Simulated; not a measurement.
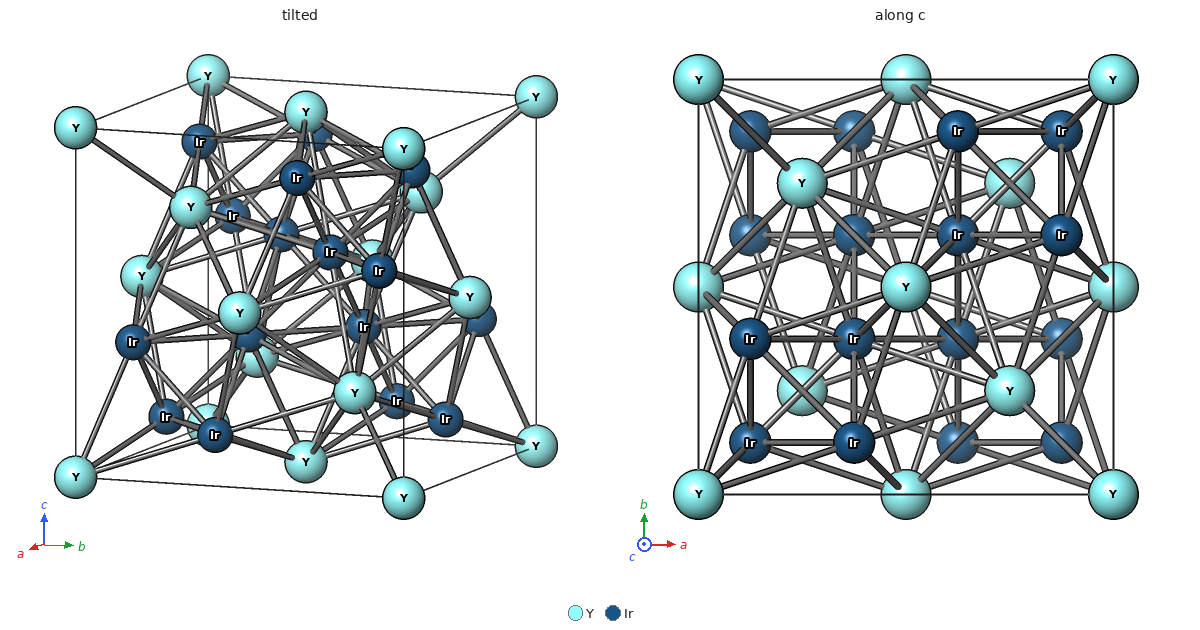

Shown here is a ball-and-stick view of the crystal, taken slightly off an axis and along the c axis. The lines enclose the conventional unit cell; boundary atoms appear with their images.

Pairs joined by sticks: Ir–Ir up to 2.99 Å, Ir–Y up to 3.50 Å, Y–Y up to 3.58 Å (cut-off distances).

The composition is YIr$_{2}$.

**What is the name of this structure type?**

Cubic Laves phase (C15, MgCu₂ type).

**What are the neighbours of Ir?**

Six Y and six Ir.

**Does the bonding give isolated units, chains, sheets or a framework?**

The bonds build a three-dimensional framework.

The initial geometry was a structure as deposited in the Crystallography Open Database. Earlier steps of the study, as a rule a relaxation of our own, may have changed the cell and positions, so they can lie some per cent off the listed ones. It was the input of a calculation with the program.

Cost: the r2SCAN single point behind this (6 atoms in its input) took 1.7 min of wall time on one thread of Arm Neoverse V1, with a peak memory of 0.8 GiB. The host was shared, and the program was a development build.
